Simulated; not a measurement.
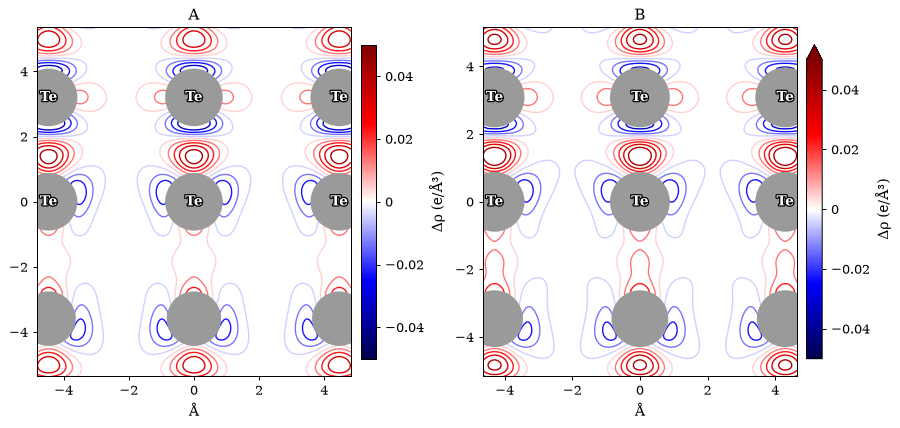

Te: deformation density on the (101̄) plane of the conventional cell at two volumes, with the same fractional coordinates and one colour scale. Grey discs cover the cores.

Space group C2/m. No gap opens at this level; semilocal functionals can close small gaps. The cell comes from a database of computed structures, not from a measurement.

Computed with DFT PBE, scalar-relativistic, plane waves, PAW.

Q: Which panel is the larger cell, by how much, and what changes?

A: A is the larger cell: A has 112 % of the volume of B. From B to A, Te–Te goes from 3.03 to 3.15 Å, and Δρ at its midpoint from +0.054 to +0.048 e/Å³. The pressure is 0.6 GPa in B and −3.9 GPa in A. The rearranged charge is 0.13 e an atom in B and 0.13 e in A.

Run times: 58 s (base cell) and 65 s (scaled cell), on 1 thread of Arm Neoverse N1 (shared host).
